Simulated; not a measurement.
**Single-point calculation of LaIrP**

LaIrP (6 atoms in the cell), computed with DFT PBE, scalar-relativistic, plane waves, PAW, no spin polarisation.

The structure derives from a Materials Project entry.

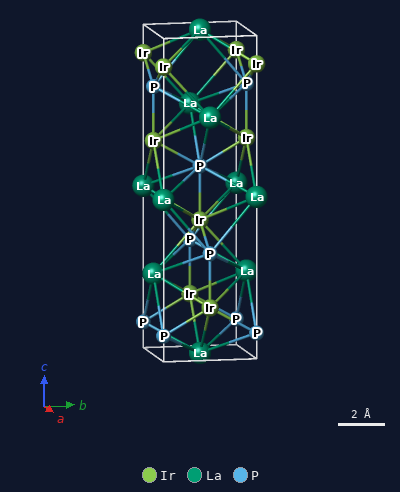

Fig. 1: The structure (ball-and-stick view of the cell 2 times as large as that of the calculation, set on its symmetry axes, seen slightly off an axis). An atom can appear more than once, as a periodic image. Near neighbours in the periodic cell (some may lie outside the picture): Ir has 6 La at 3.12 to 3.21 Å and 3 P at 2.40 to 2.41 Å; La has 6 Ir at 3.12 to 3.21 Å and 6 P at 3.16 to 3.22 Å; P has 3 Ir at 2.40 to 2.41 Å and 6 La at 3.16 to 3.22 Å.

### Key numbers

| quantity | value |
| --- | --- |
| outcome | converged |
| space group (tolerance 0.01 Å) | I4₁md (109) |
| electrons treated | 66 |
| free energy | −37889.3241 eV |
| Fermi energy | 14.513 eV |
| gap on the k-point mesh | none (metallic) |
| pressure | −0.42 GPa |
| largest force (length of the vector) | 0.069 eV/Å |
| hardware | 8 threads of Arm Neoverse V2, 24 GiB of memory available, shared host |
| wall time | 2 s (CPU time 14 s) |
| peak memory | 0.56 GiB |

### Remarks

Spin–orbit coupling is left out, which matters for Ir.

### Input file
```yaml
crystal:
  lattice:
    - [-2.08749639, 2.08749639, 7.17579726]
    - [2.08749639, -2.08749639, 7.17579726]
    - [2.08749639, 2.08749639, -7.17579726]
  atoms:
    - { symbol: Ir, position: [0.66209093, 0.16209093, 0.5] }
    - { symbol: Ir, position: [0.91209093, 0.91209093, 0.0] }
    - { symbol: La, position: [0.50078591, 0.50078591, 0.0] }
    - { symbol: La, position: [0.25078591, 0.75078591, 0.5] }
    - { symbol: P, position: [0.07970514, 0.07970514, 0.0] }
    - { symbol: P, position: [0.82970514, 0.32970514, 0.5] }
basis:
  ecutwfc: 420
kpoints:
  mp_grid: { grid: [6, 6, 6] }
hamiltonian:
  xc: pbe
scf:
  occupations: { method: gaussian, width: 0.1 }
output:
  forces: true
  stress: true
  eigenvalues: true
```

Launched with:
```bash
dft run input.yaml --threads 8 --pin off --max-ram 14336MiB --backend cpu --events-out ev --progress --plain --runs-dir out
```

### Log
```
basis.fft_grid_basis auto: the FFT boxes are laid along the combinations [[1, 0, 1], [0, 1, 1], [0, 0, 1]] of the cell's own vectors, 4.175, 4.175 and 7.759 Å long. The dense box has 30×30×54 points. Along the cell's own vectors, as sized, it would have 54×54×54, 3.24 times as many. Of the 8 symmetry operations that the crystal satisfies within crystal.symmetry.tolerance (time reversal apart; of a slab, those that keep its plane) the dense box along the cell's own vectors carries 8, and the one as laid loses 6 of those. basis.fft_grid_basis: typed keeps the cell's own vectors: state it where this run's energies or levels are differenced outside the engine with another run's, or held beside a run that keeps those vectors.
Engine: dft, aarch64-unknown-linux-gnu
Pseudopotentials: kind: paw
Pseudopotential: Ir, paw, valence charge 17, recommended cutoff 420 eV (normal), Ir.paw
Pseudopotential: La, paw, valence charge 11, recommended cutoff 420 eV (normal), La.paw
Pseudopotential: P, paw, valence charge 5, recommended cutoff 420 eV (normal), P.paw
Functional definition: PBE
  parameter kappa = 0.804
  parameter beta = 0.06672455060314922
  exchange = pbe_x(kappa = kappa, mu = beta*pi^2/3)
  correlation = pbe_c(beta = beta)
Crystal: 6 atoms, lattice volume = 125.078 Å³
Basis set: ecut = 420 eV, 2427 PW (Γ), FFT grids on a1+a3, a2+a3, a3, exchange–correlation on 60×60×108 points (8 copies of the dense FFT grid, shifted against one another)
Bands: 40, of which v1, the nominal top of the filled ones, is band 33 counted from 1 (32 counted from 0)
Symmetry: 8 space group operations
Space group: I41md (ITA 109), of the structure as read, at distance tolerance 5.0e-5 Å
k-points: 30 of 216 (time reversal used)
Non-local potential: Ir, projectors of the file, l = 0: 3, l = 1: 2, l = 2: 2, l = 3: 1
Non-local potential: La, projectors of the file, l = 0: 3, l = 1: 2, l = 2: 2, l = 3: 3
Non-local potential: P, projectors of the file, l = 0: 2, l = 1: 2, l = 2: 2
PAW form: soft (Blöchl's): semilocal exchange-correlation on the pseudo side does not see the compensation charge
PAW one-centre angular grid: Ir, 590 points (default); XC on 64 Gauss nodes
PAW one-centre angular grid: La, 590 points (default); XC on 64 Gauss nodes
PAW one-centre angular grid: P, 110 points (default); XC on 64 Gauss nodes
Initial density: superposition of atomic densities (neutral atoms: chi_scale 0, normalization atom), corrected by the library's trained network
Initial wavefunctions: pseudopotential atomic-orbital guess
Functional: x = pbe(κ = 0.804, μ = 0.2195149727645171), c = pbe(β = 0.06672455060314922)
SCF iter   1: F=—  HF=-37889.327561 eV  |F-HF|=—  |Δ(HF+E_count)|=         —  Δρ=5.65e-3  dr2=5.10e-2  ethr=1.77e-3  ⟨swp⟩=7.8  Hψ=5238  notcnv=0
preconditioner: auto → Resta (q_TF=auto, 2.453 Å⁻¹)  ε∞=7.7  [insulator: Δε(μ)=0.115 eV  Ē_g=8.721 eV  σ=0.100 eV  W_gap=0.57  n_scr=32 (ndim 8)  ℏωp=22.5 eV  f_vac=0.000  D(μ)=1.69/eV (n_scr^D=2)  ε∞_Penn≈7.7]
SCF iter   2: F=—  HF=-37889.323728 eV  |F-HF|=—  |Δ(HF+E_count)|=   3.83e-3  Δρ=2.30e-3  dr2=3.79e-3  ethr=7.73e-5  ⟨swp⟩=2.1  Hψ=2430  notcnv=0  defer=1
SCF iter   3: F=—  HF=-37889.324009 eV  |F-HF|=—  |Δ(HF+E_count)|=   2.81e-4  Δρ=9.34e-4  dr2=6.61e-4  ethr=5.74e-6  ⟨swp⟩=2.5  Hψ=1867  notcnv=0  defer=1
SCF iter   4: F=—  HF=-37889.324125 eV  |F-HF|=—  |Δ(HF+E_count)|=   1.16e-4  Δρ=1.12e-4  dr2=1.34e-5  ethr=1.00e-6  ⟨swp⟩=2.6  Hψ=2028  notcnv=0  defer=1
SCF iter   5: F=—  HF=-37889.324122 eV  |F-HF|=—  |Δ(HF+E_count)|=   2.64e-6  Δρ=2.12e-5  dr2=7.22e-7  ethr=2.02e-8  ⟨swp⟩=2.4  Hψ=1998  notcnv=0  defer=1
SCF iter   6: F=-37889.324122 eV  HF=-37889.324122 eV  |F-HF|=6.59e-9  |Δ(HF+E_count)|=   1.57e-7  Δρ=4.39e-6  dr2=2.58e-8  ethr=1.52e-10  ⟨swp⟩=18.1  Hψ=8087  notcnv=0
SCF 1 converged in 6 iterations: F = -37889.324122 eV  dr2 = 2.58e-8
  greatest PAW one-centre occupation: 1.000 electrons in one spin orbital (limit 2), on the Ir atom at site 1 (counted from 0), in its partial waves of l = 0
SCF converged after 6 iterations
Free energy (F): -37889.324122 eV
Harris-Foulkes:  -37889.324122 eV  (|F-HF|=6.59e-9)
Internal energy: -37889.315327 eV  (E = F + TS)
E sigma→0 (E₀):  -37889.319725 eV
Entropy (-TS):   -0.008795 eV (-1.466 meV/atom)
Fermi energy:    14.512899 eV
--- Per-component energies (eV) ---
  E_band       = -438.248233
  E_kinetic    = 1779.006618
  E_local      = -4502.153044  (includes V_loc(G=0)·N_el)
  E_nonlocal   = 406.089616
  E_hartree    = 1754.745991
  E_xc         = -940.942244
  E_vxc        = -1021.313467  (∫ρ·V_xc dr)
  E_paw        = -30420.658197  (= ΣΔE_a)
  E_vpaw       = -609.370783  (= ΣTr[D̂ρ^β])
  E_aug_tail   = 0.000134  (compensation charges beyond the density's cutoff)
  E_ewald      = -5965.404200
  E_smearing   = -0.008795  (= −TS)
  E_closure    = 0.000000  (closes the sum)
  Σ components = -37889.324122   (vs F -37889.324122, Δ=0.00e0)
--- Forces (eV/Å), atoms counted from 1 ---
  atom   1  Ir    -0.00000000     0.00000000     0.06933209
  atom   2  Ir    -0.00000000     0.00000000     0.06933209
  atom   3  La     0.00000000    -0.00000000    -0.00175290
  atom   4  La    -0.00000000     0.00000000    -0.00175290
  atom   5  P     -0.00000000    -0.00000000    -0.06756627
  atom   6  P      0.00000000    -0.00000000    -0.06756627
  max |Σ_I F_I| component: 2.58e-5 eV/Å
--- Stress (GPa, compression-positive) ---
       -0.457907       0.000000       0.000000
        0.000000      -0.457907       0.000000
        0.000000       0.000000      -0.334765
  P = ⅓ Tr σ = -0.4169 GPa (-4.169 kbar)
--- Band table (eV; the first three rows and the last of 30) ---
  k-point 0: bands = ["-77.0031", "-77.0031", "-34.0350", "-34.0350", "-34.0202", "-34.0154", "-33.7766", "-33.7766", "-17.6403", "-17.5910", "-1.9063", "-1.3309", "-1.3309", "-1.3020", "-1.3020", "-1.2491", "2.8491", "4.1042", "8.7046", "9.2689", "10.0031", "10.0031", "11.1616", "11.4294", "11.4724", "11.4724", "11.8825", "12.2938", "12.4647", "13.5173", "13.5173", "14.8220", "14.9126", "14.9126", "15.1196", "15.3682", "16.8752", "16.8752", "17.0198", "17.1179"]
  k-point 1: bands = ["-77.0031", "-77.0031", "-34.0357", "-34.0357", "-34.0197", "-34.0156", "-33.7771", "-33.7770", "-17.6245", "-17.5844", "-1.8066", "-1.5001", "-1.4378", "-1.4333", "-1.3873", "-1.2412", "3.3268", "4.0984", "8.9468", "9.4749", "9.6461", "10.1174", "10.8620", "10.8626", "11.7139", "11.7250", "12.1188", "12.1497", "12.5727", "13.1393", "13.4703", "14.2888", "14.3513", "15.1334", "15.7261", "15.8796", "16.7021", "16.8244", "16.9560", "17.0930"]
  k-point 2: bands = ["-77.0031", "-77.0031", "-34.0371", "-34.0371", "-34.0185", "-34.0162", "-33.7781", "-33.7780", "-17.5936", "-17.5734", "-1.6786", "-1.6717", "-1.6118", "-1.5635", "-1.4961", "-1.2869", "3.7862", "3.9825", "8.7876", "9.5955", "10.0403", "10.2507", "10.6096", "11.1165", "11.7278", "12.1304", "12.1873", "12.4828", "12.8370", "12.8454", "12.9259", "13.8239", "14.1280", "14.1954", "15.4510", "15.7974", "16.8199", "16.9456", "16.9699", "17.0201"]
  k-point 29: bands = ["-77.0031", "-77.0031", "-34.0350", "-34.0350", "-34.0178", "-34.0178", "-33.7766", "-33.7766", "-17.6157", "-17.6157", "-1.6073", "-1.6073", "-1.3566", "-1.3566", "-1.2755", "-1.2755", "3.4786", "3.4786", "9.0064", "9.0064", "9.8534", "9.8534", "11.3322", "11.3322", "11.9106", "11.9106", "12.0759", "12.0759", "13.1127", "13.1127", "13.1267", "13.1267", "15.0926", "15.0926", "15.6574", "15.6574", "16.8598", "16.8598", "17.0912", "17.0912"]
```

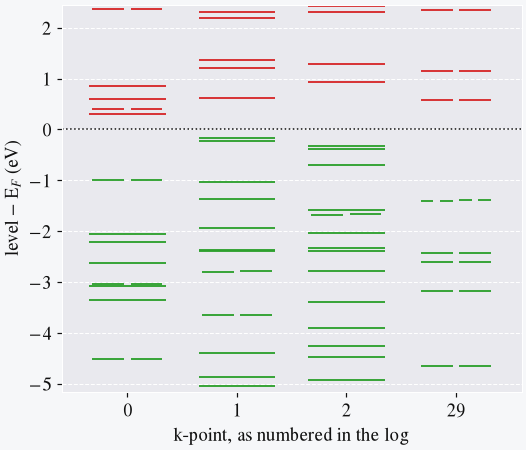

Fig. 2: Kohn–Sham levels near the Fermi level (dotted) at the few k-points that the log prints; levels within 0.02 eV of each other stand side by side. The system is metallic on the full mesh.
